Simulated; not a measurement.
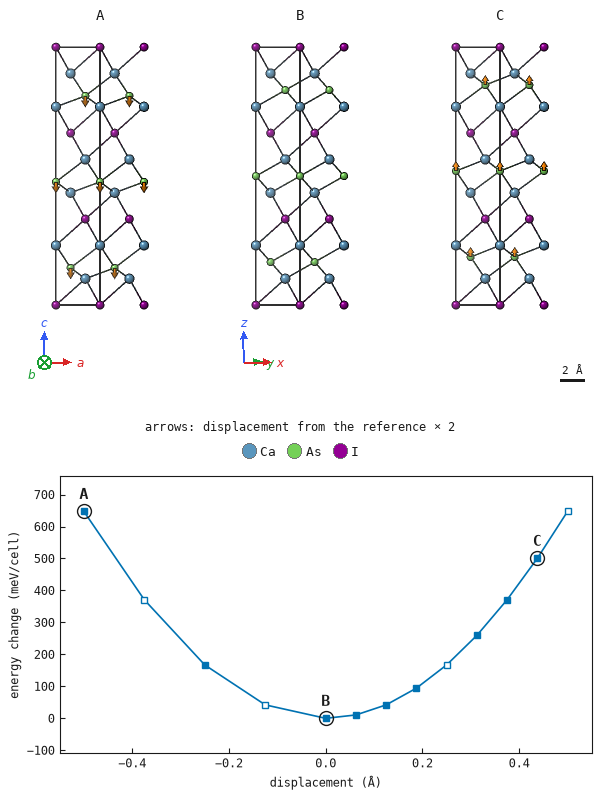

A scan of crystalline Ca2AsI (R-3m): the whole As sublattice is shifted rigidly, along Cartesian [0 0 1], all else fixed. The lettered frames are marked on the plot. Hollow markers are points alike by symmetry, not computed again. A ball-and-stick model of the conventional cell (3 times the calculation's cell), repeated 2 × 2 × 1 with one cell outlined, seen along the b axis. Orange arrows: displacements from the reference. Lengths and directions refer to the drawn axes.

The calculation used an electronic-structure code, DFT r2SCAN, scalar-relativistic, plane waves, PAW. Settings: plane-wave cutoff 500 eV; k-point mesh 6 × 6 × 6; occupations gaussian; smearing width 0.05 eV; no spin polarisation. Energies (free energies at the smearing named) are counted from the cell as listed in its source, which wasn't relaxed.

### What does the scan show?

Of the computed points the lowest is at the displacement 0.00 Å, 0 meV/cell. A fit over the points gives a curvature at zero of about 5.4 eV/Å² per cell. The well is symmetric. At the highest point the shortest interatomic distance is 2.71 Å, against 2.92 Å in the reference. The distortion takes the space group from R-3m to R3m.

The computed points:

```csv
displacement (Å),energy change (meV/cell)
−0.5000,647
−0.3750,371
−0.2500,167
−0.1250,42
0.0000,0
0.0625,11
0.1250,42
0.1875,94
0.2500,167
0.3125,259
0.3750,371
0.4375,500
0.5000,647
```

Points that are alike by symmetry were computed once.

Run times: 9 of the runs behind this (r2SCAN single point; inputs of 4 atoms) took 16 to 35 s of wall time each (median 25 s), on one thread of Arm Neoverse V2. Launch command: `dft run input.yaml --threads 1 --pin off --max-ram 2560MiB --backend cpu --events-out ev --progress --plain --runs-dir out`. The hosts were shared, so the times are rough. The program was a development build.
